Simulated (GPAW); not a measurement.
# PrIn (Pm-3m) in GPAW: convergence with convergence criteria

Aim: find how far convergence criteria must go before the results for PrIn settle, at PBE. This setting moves, with any that are tied to it; all else stays.

All numbers are computed with GPAW 26.7.0; they aren't measurements. Logs are shortened: lines on timing, memory, paths and dates and some standing lists are left out, and cuts for length are marked. The log counts tension as positive stress, the text compression.

## Step 1: The crystal as given

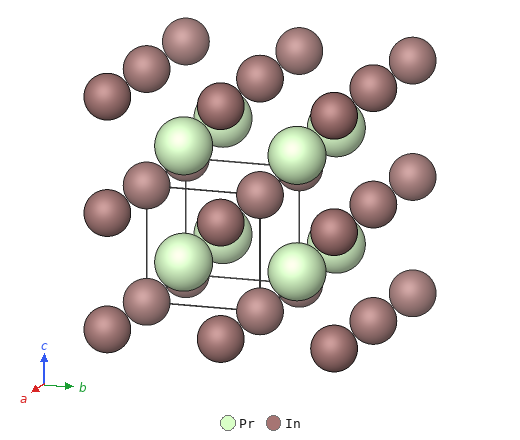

The structure, seen slightly off an axis (praseodymium light green, indium brown).

The cell comes from a database or a generator and needn't be the stable form of this composition.

## Step 2: With convergence criteria density=0.001 energy=0.01 eigenstates=0.0001

Input file run.py:

```python
from ase.dft.bandgap import bandgap
from ase.io import read, write
from ase.units import GPa
from gpaw import GPAW, PW

atoms = read('POSCAR')
atoms.set_initial_magnetic_moments([2.0, 0.0])

calc = GPAW(mode=PW(800),
            xc='PBE',
            kpts={'size': (5, 5, 5), 'gamma': True},
            occupations={'name': 'fermi-dirac', 'width': 0.05},
            nbands=27,
            convergence={'density': 0.001, 'energy': 0.01, 'eigenstates': 0.0001},
            maxiter=100,
            txt='gpaw.txt')
atoms.calc = calc
energy = atoms.get_potential_energy()
forces = atoms.get_forces()
stress = atoms.get_stress()
calc.write('gs.gpw')
write('result.traj', atoms)
print(f'Energy: {energy:.6f} eV')
print('Forces (eV/A):')
print(forces.round(4))
print('Stress (GPa):', (stress / GPa).round(3))
print('Moments:', calc.get_magnetic_moments().round(3))
print('Fermi level:', round(calc.get_fermi_level(), 4), 'eV')
print(f'Gap: {bandgap(calc)[0]:.4f} eV, direct: {bandgap(calc, direct=True)[0]:.4f} eV')
```

Input file POSCAR:

```
PrIn
1.0
    3.8987302700      0.0000000000      0.0000000000
    0.0000000000      3.8987302700      0.0000000000
    0.0000000000      0.0000000000      3.8987302700
Pr In
1 1
Direct
    0.5000000000      0.5000000000      0.5000000000
    0.0000000000      0.0000000000      0.0000000000
```

Potentials or basis: GPAW PAW data sets (gpaw-data 1.2.1), pw.

Command:

```bash
$ OMP_NUM_THREADS=1 python run.py
```

gpaw.txt:

```text
__  _  _
 | _ |_)|_||  |
 |__||  | ||/\| - 26.7.0

Input parameters:
  mode=PW(ecut=800.0),
  convergence={'density': 0.001, 'energy': 0.01, 'eigenstates': 0.0001},
  kpts=MonkhorstPack(size=(5, 5, 5), gamma=True),
  maxiter=100,
  nbands=27,
  occupations=Occupations(name='fermi-dirac', width=0.05),
  xc=XC(name='PBE')

Diagonalizing LCAO Hamiltonian
Converting LCAO to pw mode
   .---------.
  /|         |
 * |         |
 | |         |
 | |   Pr    |
 | .---------.
 |/         /
 In--------*

Atoms  # Å, Bohr magnetons
|   | symbol |        x |        y |        z |    initial magnetic moments |
|---|--------|----------|----------|----------|-----------------------------|
| 0 |     Pr | 1.949365 | 1.949365 | 1.949365 | ( 0.0000,  0.0000,  2.0000) |
| 1 |     In | 0.000000 | 0.000000 | 0.000000 | ( 0.0000,  0.0000,  0.0000) |

Unit cell  # Å
| periodic |        x |        y |        z |  lengths |    angles |
|----------|----------|----------|----------|----------|-----------|
|      yes | 3.898730 | 0.000000 | 0.000000 | 3.898730 | 90.000000 |
|      yes | 0.000000 | 3.898730 | 0.000000 | 3.898730 | 90.000000 |
|      yes | 0.000000 | 0.000000 | 3.898730 | 3.898730 | 90.000000 |

Number of symmetries: 48
Symmetry operations  # r_c * U_cc + t_c -> r_c
|    | kind |            matrix            |
|----|------|------------------------------|
|  0 |  E   |  1, 0, 0,  0, 1, 0,  0, 0, 1 |
|  1 |  σ   |  1, 0, 0,  0, 1, 0,  0, 0,-1 |
|  2 |  σ   |  1, 0, 0,  0, 0, 1,  0, 1, 0 |
|  3 |  C4  |  1, 0, 0,  0, 0, 1,  0,-1, 0 |
|  4 |  C4  |  1, 0, 0,  0, 0,-1,  0, 1, 0 |
|  5 |  σ   |  1, 0, 0,  0, 0,-1,  0,-1, 0 |
|  6 |  σ   |  1, 0, 0,  0,-1, 0,  0, 0, 1 |
|  7 |  C2  |  1, 0, 0,  0,-1, 0,  0, 0,-1 |
|  8 |  σ   |  0, 1, 0,  1, 0, 0,  0, 0, 1 |
|  9 |  C2  |  0, 1, 0,  1, 0, 0,  0, 0,-1 |
| 10 |  C3  |  0, 1, 0,  0, 0, 1,  1, 0, 0 |
| 11 |  S6  |  0, 1, 0,  0, 0, 1, -1, 0, 0 |
| 12 |  S6  |  0, 1, 0,  0, 0,-1,  1, 0, 0 |
| 13 |  C3  |  0, 1, 0,  0, 0,-1, -1, 0, 0 |
| 14 |  C4  |  0, 1, 0, -1, 0, 0,  0, 0, 1 |
| 15 |  S4  |  0, 1, 0, -1, 0, 0,  0, 0,-1 |
| 16 |  C3  |  0, 0, 1,  1, 0, 0,  0, 1, 0 |
| 17 |  S6  |  0, 0, 1,  1, 0, 0,  0,-1, 0 |
| 18 |  σ   |  0, 0, 1,  0, 1, 0,  1, 0, 0 |
| 19 |  C4  |  0, 0, 1,  0, 1, 0, -1, 0, 0 |
| 20 |  C2  |  0, 0, 1,  0,-1, 0,  1, 0, 0 |
| 21 |  S4  |  0, 0, 1,  0,-1, 0, -1, 0, 0 |
| 22 |  S6  |  0, 0, 1, -1, 0, 0,  0, 1, 0 |
| 23 |  C3  |  0, 0, 1, -1, 0, 0,  0,-1, 0 |
| 24 |  S6  |  0, 0,-1,  1, 0, 0,  0, 1, 0 |
| 25 |  C3  |  0, 0,-1,  1, 0, 0,  0,-1, 0 |
| 26 |  C4  |  0, 0,-1,  0, 1, 0,  1, 0, 0 |
| 27 |  σ   |  0, 0,-1,  0, 1, 0, -1, 0, 0 |
| 28 |  S4  |  0, 0,-1,  0,-1, 0,  1, 0, 0 |
| 29 |  C2  |  0, 0,-1,  0,-1, 0, -1, 0, 0 |
| 30 |  C3  |  0, 0,-1, -1, 0, 0,  0, 1, 0 |
| 31 |  S6  |  0, 0,-1, -1, 0, 0,  0,-1, 0 |
| 32 |  C4  |  0,-1, 0,  1, 0, 0,  0, 0, 1 |
| 33 |  S4  |  0,-1, 0,  1, 0, 0,  0, 0,-1 |
| 34 |  S6  |  0,-1, 0,  0, 0, 1,  1, 0, 0 |
| 35 |  C3  |  0,-1, 0,  0, 0, 1, -1, 0, 0 |
| 36 |  C3  |  0,-1, 0,  0, 0,-1,  1, 0, 0 |
| 37 |  S6  |  0,-1, 0,  0, 0,-1, -1, 0, 0 |
| 38 |  σ   |  0,-1, 0, -1, 0, 0,  0, 0, 1 |
| 39 |  C2  |  0,-1, 0, -1, 0, 0,  0, 0,-1 |
| 40 |  σ   | -1, 0, 0,  0, 1, 0,  0, 0, 1 |
| 41 |  C2  | -1, 0, 0,  0, 1, 0,  0, 0,-1 |
| 42 |  C2  | -1, 0, 0,  0, 0, 1,  0, 1, 0 |
| 43 |  S4  | -1, 0, 0,  0, 0, 1,  0,-1, 0 |
| 44 |  S4  | -1, 0, 0,  0, 0,-1,  0, 1, 0 |
| 45 |  C2  | -1, 0, 0,  0, 0,-1,  0,-1, 0 |
| 46 |  C2  | -1, 0, 0,  0,-1, 0,  0, 0, 1 |
| 47 |  i   | -1, 0, 0,  0,-1, 0,  0, 0,-1 |

BZ-sampling:
  Number of BZ points: 125
  Number of IBZ points: 10

  Monkhorst-Pack size: [5, 5, 5]
  Monkhorst-Pack shift: [0, 0, 0]

K-points  # in reciprocal-cell coordinates
|   |                                coordinates |     weight |
|---|--------------------------------------------|------------|
| 0 | (  0.00000000,   0.00000000,   0.00000000) | 0.00800000 |
| 1 | (  0.20000000,   0.00000000,   0.00000000) | 0.04800000 |
| 2 | (  0.20000000,   0.20000000,   0.00000000) | 0.09600000 |
| 3 | (  0.20000000,   0.20000000,   0.20000000) | 0.06400000 |
| 4 | (  0.40000000,   0.00000000,   0.00000000) | 0.04800000 |
| 5 | (  0.40000000,   0.20000000,   0.00000000) | 0.19200000 |
| 6 | (  0.40000000,   0.20000000,   0.20000000) | 0.19200000 |
| 7 | (  0.40000000,   0.40000000,   0.00000000) | 0.09600000 |
| 8 | (  0.40000000,   0.40000000,   0.20000000) | 0.19200000 |
| 9 | (  0.40000000,   0.40000000,   0.40000000) | 0.06400000 |

Plane wave coefficients: 3060
Cutoff: 800.0 eV

Spin-components: 2 (collinear spins)
Bands:           27
Projectors:      14
Spin-degeneracy: 1
Datatype:        complex128

Parallelization:
  kpt:    1
  domain: 1
  band:   1

Density:
  Valence electrons: 26.0
  Components: 2
  Grid points: [27 27 27]
  Charge: 0.0  # |e|

Potential:
  Grid points: [27 27 27]

species:
  Pr:
    name:    Praseodymium
    Z:       59.0
    valence: 13
    core:    46
    charge:  0.0  # [|e|]
    compensation charges:
      type: gauss
      rc: 0.35  # [Å]
      lmax: 2
    cutoffs:
      filter: 1.17  # [Å]
      core: 2.12  # [Å]
    projectors
    | kind |    occ | energy [eV] | rcut [Å] |
    |------|--------|-------------|----------|
    |   5s |  2.000 |     -39.028 |    1.164 |
    |   6s |  2.000 |      -3.462 |    1.164 |
    |   5p |  6.000 |     -21.474 |    1.164 |
    |   6p |  0.000 |      -1.245 |    1.164 |
    |   5d |  0.000 |      -2.024 |    1.164 |
    |   4f |  3.000 |      -1.247 |    1.164 |
    |    d |        |      25.188 |    1.164 |
    |    f |        |      25.964 |    1.164 |

    Using partial waves for Pr as LCAO basis

  In:
    name:    Indium
    Z:       49.0
    valence: 13
    core:    36
    charge:  0.0  # [|e|]
    compensation charges:
      type: gauss
      rc: 0.36  # [Å]
      lmax: 2
    cutoffs:
      filter: 2.09  # [Å]
      core: 2.48  # [Å]
    projectors
    | kind |    occ | energy [eV] | rcut [Å] |
    |------|--------|-------------|----------|
    |   5s |  2.000 |      -8.203 |    1.185 |
    |   5p |  1.000 |      -2.521 |    1.244 |
    |   4d | 10.000 |     -18.629 |    1.148 |
    |    s |        |      19.008 |    1.185 |
    |    p |        |      24.691 |    1.244 |
    |    d |        |       8.583 |    1.148 |

    Using partial waves for In as LCAO basis

Reference energy: -411334.966849  # eV

eigensolver:
  PPCG
  Converge bands: occupied
  niter=2

density mixing:
  MSR1-Mixer
  Pratt-step length: 0.05
  Maximum mixing coefficient: 0.75
  Old densities: 10
  SVD Regularization: 0.005
  Good broyden scale: 1.0
  Trust region scale: 1.0
  Backstep threshold: 4.0
  History deletion threshold: 6.0
  Fourier metric: weight=20.0, sigma=0.015

occupation numbers:
  Fermi-Dirac:
    width: 0.0500  # eV

poisson solver:
  ecut: 6400.0  # eV

xc functional:
  name: PBE with 2 nearest neighbor stencil

convergence criteria:
- Maximum integral of absolute [dens]ity change: 0.001 electrons / valence electron
- Maximum [total energy] change in last 3 cyles: 0.01 eV / valence electron
- Maximum integral of absolute [eigenst]ate change: 0.0001 eV^2 / valence electron
maximum number of iterations: 100

SCF iterations
|iter     | |      energy | eigst |  dens |  magmom |
|---------|-|-------------|-------|-------|---------|
|iter:   1| |  -19.150372 | -0.28 |       |  +2.0045|
|iter:   2| |  -14.341535 | -1.67 | -0.58 |  +1.9212|
|iter:   3| |  -62.758836 | +0.70 | -0.62 |  +1.2309|
|iter:   4| |  -11.593102 | -0.09 | -0.15 |  +1.6487|
|iter:   5| |   -9.202189 | -0.72 | -0.49 |  +2.2327|
|iter:   6| |   -9.176001 | -1.31 | -0.96 |  +2.3231|
|iter:   7| |   -8.639399 | -1.78 | -0.81 |  +2.6726|
|iter:   8| |   -8.631305 | -3.88 | -1.59 |  +2.5966|
|iter:   9| |   -8.628359c| -3.96 | -1.83 |  +2.5435|
|iter:  10| |   -8.629816c| -4.63c| -2.37 |  +2.5006|
|iter:  11| |   -8.629747c| -5.15c| -2.52 |  +2.4844|
|iter:  12| |   -8.629959c| -4.87c| -3.09c|  +2.4745|

Converged in 12 steps
Energy contributions relative to reference atoms: (reference = -411334.966849)

Energy contributions:
  Kinetic:         -37.243661
  Coulomb:          29.718495
  Zero:              2.216469
  External:          0.000000
  Xc:               -3.241693
  Entropy:          -0.159136
  Spinorbit:         0.000000
  ----------------------------
  Free energy:      -8.709527
  Extrapolated:     -8.629959

dipole moment: (-13.190674, -13.190674, -13.190674)  # |e|*Ang

Total magnetic moment: (0.000000, 0.000000, 2.474496)

Local magnetic moments
|        x |        y |         z |
|----------|----------|-----------|
| 0.000000 | 0.000000 |  2.127633 |  # Pr   0
| 0.000000 | 0.000000 | -0.005182 |  # In   1

Fermi level: 8.697
Eigenvalues  # (at kpt = [0.000, 0.000, 0.000])
| band index |      eig [eV] | occ [0-1] |      eig [eV] | occ [0-1] |
|------------|---------------|-----------|---------------|-----------|
|          0 |       -27.537 |     1.000 |       -26.444 |     1.000 |
|        ... |               |           |               |           |
|          6 |        -5.332 |     1.000 |        -5.334 |     1.000 |
|          7 |        -5.332 |     1.000 |        -5.334 |     1.000 |
|          8 |        -5.332 |     1.000 |        -5.334 |     1.000 |
|          9 |         1.509 |     1.000 |         1.632 |     1.000 |
|         10 |         8.247 |     1.000 |         8.788 |     0.140 |
|         11 |         8.247 |     1.000 |         8.788 |     0.140 |
[... 8 lines left out ...]
|         20 |        12.257 |     0.000 |        12.569 |     0.000 |
|         21 |        12.257 |     0.000 |        12.569 |     0.000 |
|        ... |               |           |               |           |
|         26 |        18.951 |     0.000 |        19.131 |     0.000 |

No gap
No difference between direct/indirect transitions

Forces  # eV/Ang
|        x |        y |        z |
|----------|----------|----------|
|  0.00000 |  0.00000 |  0.00000 |  # Pr   0
| -0.00000 | -0.00000 | -0.00000 |  # In   1

Stress tensor  # eV/Ang^3
|        x |        y |        z |
|----------|----------|----------|
| 0.002449 | 0.000000 | 0.000000 |
| 0.000000 | 0.002449 | 0.000000 |
| 0.000000 | 0.000000 | 0.002449 |

# Writing to gs.gpw (mode='')
```

It took 45 s on 1 thread of Arm Neoverse V1, shared host; peak memory 0.23 GiB.

What came out:

```
Free energy            : -8.7095 eV
Pressure               : -0.4 GPa
Band gap on the k mesh : none (metal or under the smearing width)
Net moment             : 2.47 μB per cell
Site moments           : Pr +2.13; In -0.01 μB
```

## Step 3: With convergence criteria default

run.py: that of step 2 with these lines changed.

```diff
@@ -13,3 +13,2 @@
             nbands=27,
-            convergence={'density': 0.001, 'energy': 0.01, 'eigenstates': 0.0001},
             maxiter=100,
```

POSCAR is that of step 2.

Potentials or basis: GPAW PAW data sets (gpaw-data 1.2.1), pw.

Command:

```bash
$ OMP_NUM_THREADS=1 python run.py
```

Wall time 57 s (1 thread of Arm Neoverse V1, shared host); peak memory 0.23 GiB.

Results (log left out):

```yaml
Free_energy: -8.7096 eV
Pressure: -0.4 GPa
Band_gap_on_the_k_mesh: none (metal or under the smearing width)
Net_moment: 2.48 μB per cell
Site_moments: Pr +2.13; In -0.01 μB
```

## Step 4: With convergence criteria density=1e-05 energy=1e-05

run.py: that of step 3 with these lines changed.

```diff
@@ -13,2 +13,3 @@
             nbands=27,
+            convergence={'density': 1e-05, 'energy': 1e-05},
             maxiter=100,
```

POSCAR is that of step 3.

Command:

```bash
$ OMP_NUM_THREADS=1 python run.py
```

Run time: 61 s. Hardware: 1 thread of Arm Neoverse V1, shared host; peak memory 0.23 GiB.

It converged, with:

```yaml
Free_energy: -8.7096 eV
Pressure: -0.4 GPa
Band_gap_on_the_k_mesh: none (metal or under the smearing width)
Net_moment: 2.48 μB per cell
Site_moments: Pr +2.13; In -0.01 μB
```

## Step 5: With convergence criteria density=1e-05 forces=0.0001

run.py: that of step 4 with these lines changed.

```diff
@@ -13,3 +13,3 @@
             nbands=27,
-            convergence={'density': 1e-05, 'energy': 1e-05},
+            convergence={'density': 1e-05, 'forces': 0.0001},
             maxiter=100,
```

POSCAR is that of step 4.

Command:

```bash
$ OMP_NUM_THREADS=1 python run.py
```

Wall time 63 s (1 thread of Arm Neoverse V1, shared host); peak memory 0.23 GiB.

Results (log left out):

```yaml
Free_energy: -8.7096 eV
Pressure: -0.4 GPa
Band_gap_on_the_k_mesh: none (metal or under the smearing width)
Net_moment: 2.48 μB per cell
Site_moments: Pr +2.13; In -0.01 μB
```

## Step 6: With convergence criteria density=1e-06 energy=1e-06 eigenstates=1e-10

run.py: that of step 5 with these lines changed.

```diff
@@ -13,3 +13,3 @@
             nbands=27,
-            convergence={'density': 1e-05, 'forces': 0.0001},
+            convergence={'density': 1e-06, 'energy': 1e-06, 'eigenstates': 1e-10},
             maxiter=100,
```

POSCAR is that of step 5.

Potentials or basis: GPAW PAW data sets (gpaw-data 1.2.1), pw.

Command:

```bash
$ OMP_NUM_THREADS=1 python run.py
```

It took 71 s on 1 thread of Arm Neoverse V1, shared host; peak memory 0.23 GiB.

It converged, with:

| Quantity | Value |
| --- | --- |
| Free energy | -8.7096 eV |
| Pressure | -0.4 GPa |
| Band gap on the k mesh | none (metal or under the smearing width) |
| Net moment | 2.48 μB per cell |
| Site moments | Pr +2.13; In -0.01 μB |

## Step 7: Summary

```csv
convergence criteria,"energy less the tightest run, at zero smearing (meV/atom)",SCF cycles,CPU time (s),peak memory (GiB)
density=0.001 energy=0.01 eigenstates=0.0001,0.08,12,45,0.23
default,0.00,16,57,0.23
density=1e-05 energy=1e-05,0.00,18,61,0.23
density=1e-05 forces=0.0001,0.00,19,63,0.23
density=1e-06 energy=1e-06 eigenstates=1e-10,0.00,20,71,0.23
```

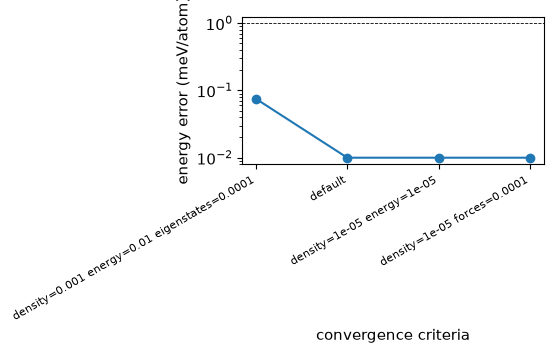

Size of the energy error against the tightest run, which is left out; errors under 0.01 meV/atom are drawn at 0.01, and the dashed line marks 1 meV/atom.

Against the tightest run, the energy stays within 1 meV/atom from density=0.001 energy=0.01 eigenstates=0.0001 on. The tightest run that finished is the yardstick and may itself not be fully converged.

Caveats: one-centre terms of the f shell are cut off; the magnetic or orbital state may not be the lowest; spin-orbit coupling is left out, which moves the levels of the heavy elements; without U or exact exchange the open f shell lies at the Fermi level, which spoils levels, moments and volumes.
